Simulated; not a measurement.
Ti$_{4}$AlN$_{3}$: geometry relaxation (part 1 of 3)

System: Ti$_{4}$AlN$_{3}$ (16 atoms in the cell).
Method: DFT, PBE, plane-wave PAW, default files, scalar-relativistic, frozen cores, no spin polarisation.

Its volume is 1.06 times that of the source entry. It belongs to a series of runs on one base structure; here: volume scaled by 1.06, ions relaxed.

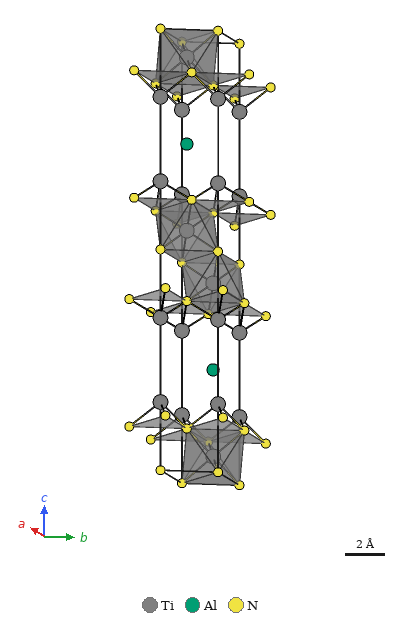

Figure 1. The input geometry (polyhedral view of the cell of the calculation, seen at an oblique angle; polyhedra are completed across the faces of the cell).

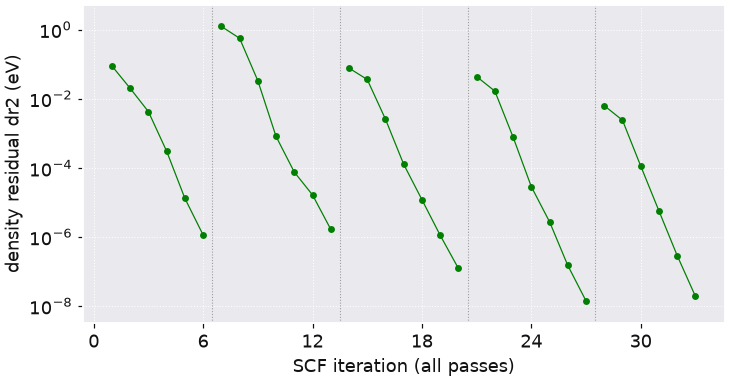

Figure 2. Convergence of the self-consistent field: density residual dr2 against the SCF iteration. The dotted lines part the SCF passes of the relaxation: geometry steps, rejected trials and re-solves on a re-selected basis. The 5 passes take 6 to 7 iterations each, 33 in all.

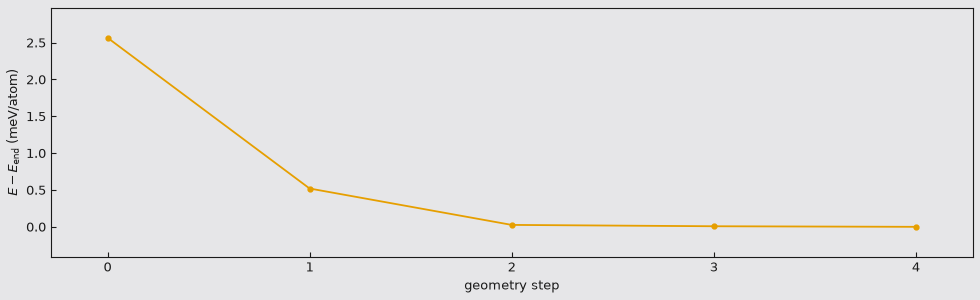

Figure 3. Progress of the relaxation, step by step (the first geometry is step 0 here and step 1 in the log).

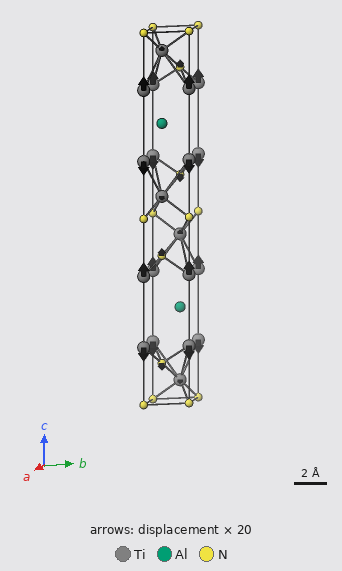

Figure 4. The starting structure with the displacements as black arrows, magnified 20 times (ball-and-stick view of the cell of the calculation, seen slightly off an axis). The energy falls by 2.6 meV per atom in 4 geometry steps. The largest force component goes from 0.46 to 0.001 eV/Å. The largest moves, 0.046 Å, are those of Ti1, Ti2, Ti3 and Ti4. Largest moves by element: Ti 0.046 Å, N 0.025 Å. Al stays in place. The cell doesn't change. Among the contacts that change: Ti1–Ti5 2.974 → 2.949 Å, Ti1–N13 2.109 → 2.098 Å, Ti5–N11 2.180 → 2.172 Å, Ti5–N13 2.151 → 2.145 Å. The space group stays P6_3/mmc (No. 194). (Atoms are counted from 1 in the order of the input.)

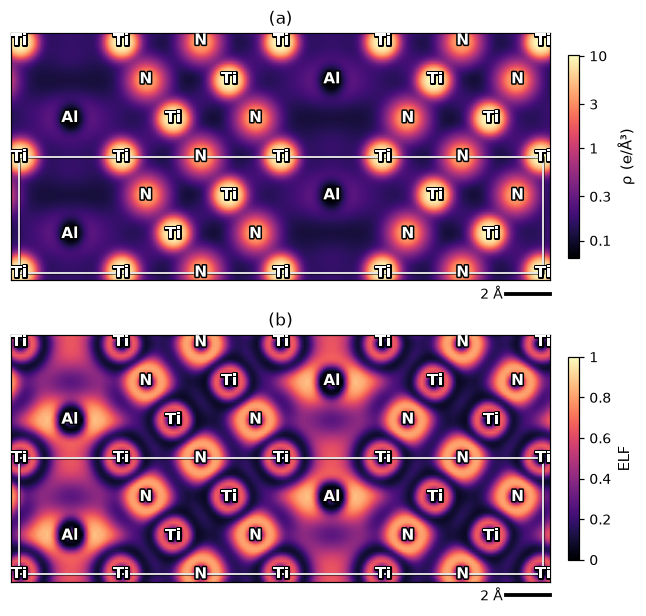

Figure 5. (a) valence pseudo-density; (b) electron localisation function on the (110) plane of the conventional cell. The plane passes through Ti, Al and N nuclei. Ti–N (2.10 Å): ρ is about 0.54 e/Å³ halfway; the ELF is about 0.20 at the midpoint; a polar contact without a shared pair, in a metal. Ti–Al (2.92 Å): ρ is about 0.19 e/Å³ halfway; the ELF is about 0.45 at the midpoint (no localised pair between them). Ti–N (2.14 Å): ρ is about 0.48 e/Å³ halfway; the ELF is about 0.20 at the midpoint; a polar contact without a shared pair, in a metal. Away from the nuclei the density in this plane falls to 0.11 e/Å³ at its lowest. The strong features right at Ti lie inside the PAW spheres (semicore, d or f shells) and say nothing about bonding. Core electrons are frozen (PAW), so the fields are smoothed inside the atomic spheres.

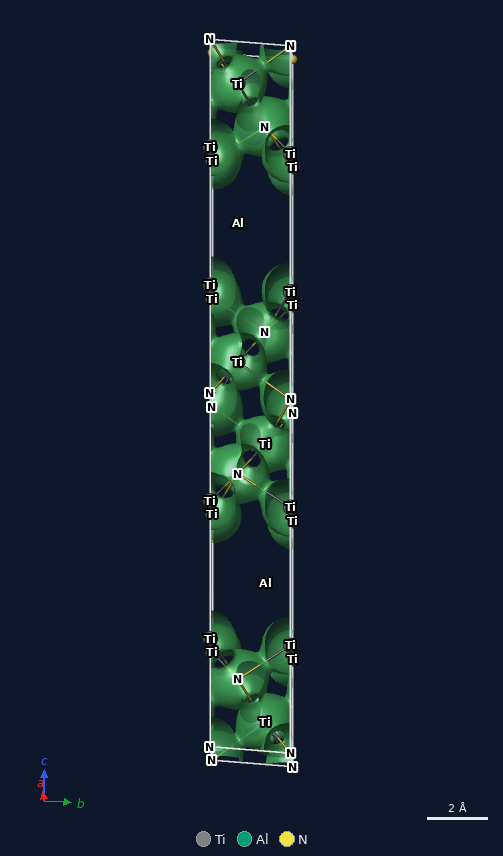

Figure 6. Isosurface of the valence charge density (pseudo) at 0.4 e/Å³ (green), seen at an oblique angle. Sticks mark near contacts. The outline is the cell set on symmetry axes. At this value the density is joined into sheets; it holds about 80 % of the electrons treated as valence (semicore included). It is pinched off along the Ti–Al (2.92 Å) and Al–Al (3.05 Å) contacts. On the grid the lowest density along these lines, outside the cores, is 0.54 e/Å³ (Ti–N, 2.10 Å), 0.19 e/Å³ (Ti–Al, 2.92 Å), 0.16 e/Å³ (Al–Al, 3.05 Å) and 0.48 e/Å³ (Ti–N, 2.14 Å).

The input and output of the run follow.

Input file:
```yaml
crystal:
  lattice:
    - [3.0496610765, 0.0, 0.0]
    - [-1.5248305382, 2.6410839652, 0.0]
    - [0.0, 0.0, 23.8548615934]
  atoms:
    - { symbol: Ti, position: [0.0, 0.0, 0.1544050736] }
    - { symbol: Ti, position: [0.0, 0.0, 0.6544050736] }
    - { symbol: Ti, position: [0.0, 0.0, 0.3455949264] }
    - { symbol: Ti, position: [0.0, 0.0, 0.8455949264] }
    - { symbol: Ti, position: [0.3333333333, 0.6666666667, 0.0539095149] }
    - { symbol: Ti, position: [0.6666666667, 0.3333333333, 0.5539095149] }
    - { symbol: Ti, position: [0.3333333333, 0.6666666667, 0.4460904851] }
    - { symbol: Ti, position: [0.6666666667, 0.3333333333, 0.9460904851] }
    - { symbol: Al, position: [0.3333333333, 0.6666666667, 0.25] }
    - { symbol: Al, position: [0.6666666667, 0.3333333333, 0.75] }
    - { symbol: "N", position: [0.0, 0.0, 0.0] }
    - { symbol: "N", position: [0.0, 0.0, 0.5] }
    - { symbol: "N", position: [0.6666666667, 0.3333333333, 0.1057012216] }
    - { symbol: "N", position: [0.3333333333, 0.6666666667, 0.6057012216] }
    - { symbol: "N", position: [0.6666666667, 0.3333333333, 0.3942987784] }
    - { symbol: "N", position: [0.3333333333, 0.6666666667, 0.8942987784] }
kpoints:
  mp_grid: { grid: [14, 14, 2] }
scf:
  occupations: { method: fermi_dirac, width: 0.05 }
hamiltonian:
  xc: pbe
  pseudopotentials: { kind: paw, frozen_core: stored }
output:
  forces: true
  stress: true
  populations: true
  efg: { quadrupole_moments_barn: { Ti: 0.247, Al: 0.1466, "N": 0.02044 } }
  write_density: true
  write_potential: true
  elf: true
  volumetric_format: npy
relax:
  f_tol: 0.02
  max_steps: 60
```

Launch command:
```bash
dft run input.yaml --threads 4 --pin off --max-ram 8192MiB --backend cpu --events-out ev --progress --plain --runs-dir out
```

Output:
```
Warning: output.stress: scf.convergence.dr2_threshold = 1e-7 eV (the SCF's general default) is looser than the 1.6e-9 eV advised for a printed stress (1e-10 eV for each atom of the cell: 16). What an SCF threshold leaves in a stress goes as its square root, and in the free energy as the threshold itself, and one threshold admits the most on a small cell: of the crystals measured, under no hybrid functional and no lock of the moments, on runs that ended without the residual-converged pass, on stresses that held no estimate of that error, the worst erred by over 100 MPa in a component at 1e-7 eV an atom and by under 5 at 1e-10. Every solve of this run answers to scf.convergence.dr2_threshold, and the tensor of one is reported: a single SCF on the reported geometry and on this run's grids (its basis.xc_grid and basis.ecutrho_ratio typed), with scf.convergence.dr2_threshold at 1.6e-9 eV or tighter, prints it and tightens no other solve. Else set scf.convergence.dr2_threshold to 1.6e-9 eV or tighter. The threshold is an SCF's pass mark: one that does not reach it within its budget of iterations ends unconverged, or closes short of it on a stop that the run arms, and scf.convergence.dr2_threshold's page says what that costs each kind of run
Engine: dft, x86_64-unknown-linux-gnu
Pseudopotentials: kind: paw
Pseudopotential: Ti, paw, valence charge 12, recommended cutoff 420 eV (normal), Ti.paw
Pseudopotential: Al, paw, valence charge 3, recommended cutoff 420 eV (normal), Al.paw
Pseudopotential: N, paw, valence charge 5, recommended cutoff 420 eV (normal), N.paw
Functional definition: PBE
  parameter kappa = 0.804
  parameter beta = 0.06672455060314922
  exchange = pbe_x(kappa = kappa, mu = beta*pi^2/3)
  correlation = pbe_c(beta = beta)
Crystal: 16 atoms, lattice volume = 192.137 Å³
Basis set: ecut = 420 eV, 3703 PW (Γ), exchange–correlation on 48×48×320 points (8 copies of the dense FFT grid, shifted against one another)
Bands: 82, of which v1, the nominal top of the filled ones, is band 66 counted from 1 (65 counted from 0)
Symmetry: 24 space group operations
Space group: P63/mmc (ITA 194), of the structure as read, at distance tolerance 5.8e-5 Å
k-points: 48 of 392
Non-local potential: Ti, projectors of the file, l = 0: 3, l = 1: 2, l = 2: 3, l = 3: 1
Non-local potential: Al, projectors of the file, l = 0: 2, l = 1: 2, l = 2: 1
Non-local potential: N, projectors of the file, l = 0: 2, l = 1: 2, l = 2: 1
PAW form: soft (Blöchl's): semilocal exchange-correlation on the pseudo side does not see the compensation charge
PAW one-centre angular grid: Ti, 590 points (default); XC on 64 Gauss nodes
PAW one-centre angular grid: Al, 110 points (default); XC on 64 Gauss nodes
PAW one-centre angular grid: N, 110 points (default); XC on 64 Gauss nodes
Initial density: superposition of atomic densities (neutral atoms: chi_scale 0, normalization atom), corrected by the library's trained network
Initial wavefunctions: pseudopotential atomic-orbital guess
Functional: x = pbe(κ = 0.804, μ = 0.2195149727645171), c = pbe(β = 0.06672455060314922)
SCF iter   1: F=—  HF=-23399.543515 eV  |F-HF|=—  |Δ(HF+E_count)|=         —  Δρ=2.49e-3  dr2=8.97e-2  ethr=1.77e-3  ⟨swp⟩=4.9  Hψ=14964  notcnv=0
preconditioner: auto → Kerker (q_TF=auto, 2.563 Å⁻¹)  [metal: Δε(μ)=0.039 eV  Ē_g=7.284 eV  σ=0.050 eV  W_gap=0.19  n_scr=60 (ndim 8)  ℏωp=22.1 eV  f_vac=0.000  D(μ)=3.27/eV (n_scr^D=12)]
SCF iter   2: F=—  HF=-23399.542541 eV  |F-HF|=—  |Δ(HF+E_count)|=   9.74e-4  Δρ=1.11e-3  dr2=2.02e-2  ethr=6.80e-5  ⟨swp⟩=1.5  Hψ=4653  notcnv=0  defer=2
SCF iter   3: F=—  HF=-23399.542397 eV  |F-HF|=—  |Δ(HF+E_count)|=   1.44e-4  Δρ=3.53e-4  dr2=4.27e-3  ethr=1.53e-5  ⟨swp⟩=1.1  Hψ=3810  notcnv=0  defer=2
SCF iter   4: F=—  HF=-23399.541891 eV  |F-HF|=—  |Δ(HF+E_count)|=   5.06e-4  Δρ=1.28e-4  dr2=3.05e-4  ethr=3.24e-6  ⟨swp⟩=1.5  Hψ=3859  notcnv=0  defer=2
SCF iter   5: F=—  HF=-23399.541883 eV  |F-HF|=—  |Δ(HF+E_count)|=   8.22e-6  Δρ=7.29e-5  dr2=1.32e-5  ethr=2.31e-7  ⟨swp⟩=2.0  Hψ=4172  notcnv=0  defer=2
SCF iter   6: F=-23399.541881 eV  HF=-23399.541882 eV  |F-HF|=7.81e-7  |Δ(HF+E_count)|=   7.13e-7  Δρ=1.73e-5  dr2=1.15e-6  ethr=7.58e-9  ⟨swp⟩=9.8  Hψ=28663  notcnv=0
SCF 1 converged in 6 iterations: F = -23399.541881 eV  dr2 = 1.15e-6
  greatest PAW one-centre occupation: 0.999 electrons in one spin orbital (limit 2), on the Ti atom at site 7 (counted from 0), in its partial waves of l = 0
relax step   1: F+E_penalty+E_count = -23399.54188142 eV  Δ(F+E_penalty+E_count) = +0.000e0 eV  max|allowed force component| = 4.628e-1 eV/Å  Δτ_max = 0.0000 Å  (6 SCF iters, dr2 threshold 1.00e-5 eV, accepted)
Initial density: handed on by an earlier stage of this run
Initial wavefunctions: those handed on with the density
iter 1 solved again at ethr=9.89e-4 eV; its pass at ethr=3.10e-3 eV (dr2=1.31e0 eV) is discarded
SCF iter   1: F=—  HF=-23399.650838 eV  |F-HF|=—  |Δ(HF+E_count)|=         —  Δρ=7.94e-3  dr2=1.25e0  ethr=9.89e-4  ⟨swp⟩=1.0  Hψ=11899  notcnv=0  defer=113
preconditioner: auto → Kerker (q_TF=auto, 2.563 Å⁻¹)  [metal: Δε(μ)=0.018 eV  Ē_g=7.373 eV  σ=0.050 eV  W_gap=0.09  n_scr=60 (ndim 8)  ℏωp=22.1 eV  f_vac=0.000  D(μ)=4.09/eV (n_scr^D=14)]
SCF iter   2: F=—  HF=-23399.610457 eV  |F-HF|=—  |Δ(HF+E_count)|=   4.04e-2  Δρ=4.30e-3  dr2=5.70e-1  ethr=9.46e-4  ⟨swp⟩=1.0  Hψ=3815  notcnv=0  defer=113
SCF iter   3: F=—  HF=-23399.577247 eV  |F-HF|=—  |Δ(HF+E_count)|=   3.32e-2  Δρ=1.13e-3  dr2=3.36e-2  ethr=4.32e-4  ⟨swp⟩=2.0  Hψ=4309  notcnv=0  defer=113
SCF iter   4: F=—  HF=-23399.574915 eV  |F-HF|=—  |Δ(HF+E_count)|=   2.33e-3  Δρ=5.13e-4  dr2=8.17e-4  ethr=2.55e-5  ⟨swp⟩=2.0  Hψ=5120  notcnv=0  defer=135
SCF iter   5: F=—  HF=-23399.574634 eV  |F-HF|=—  |Δ(HF+E_count)|=   2.81e-4  Δρ=1.69e-4  dr2=7.62e-5  ethr=6.19e-7  ⟨swp⟩=2.0  Hψ=5291  notcnv=0  defer=135
SCF iter   6: F=—  HF=-23399.574626 eV  |F-HF|=—  |Δ(HF+E_count)|=   7.94e-6  Δρ=5.68e-5  dr2=1.66e-5  ethr=1.01e-8  ⟨swp⟩=10.4  Hψ=30259  notcnv=0
SCF iter   7: F=-23399.574623 eV  HF=-23399.574625 eV  |F-HF|=1.47e-6  |Δ(HF+E_count)|=   1.61e-6  Δρ=1.58e-5  dr2=1.68e-6  ethr=1.01e-8  ⟨swp⟩=9.8  Hψ=27915  notcnv=0
SCF 2 converged in 7 iterations: F = -23399.574623 eV  dr2 = 1.68e-6
relax step   2: F+E_penalty+E_count = -23399.57462318 eV  Δ(F+E_penalty+E_count) = -3.274e-2 eV  max|allowed force component| = 1.144e-1 eV/Å  Δτ_max = 0.0647 Å  (7 SCF iters, dr2 threshold 1.34e-5 eV, accepted)
```

Timing: the run behind this (16 atoms in its input) took 19 s (wall time) on 4 threads of AMD EPYC 9R45 (Zen 5), with a peak memory of 1.2 GiB. The host was shared, so the time is rough. The program was a development build.
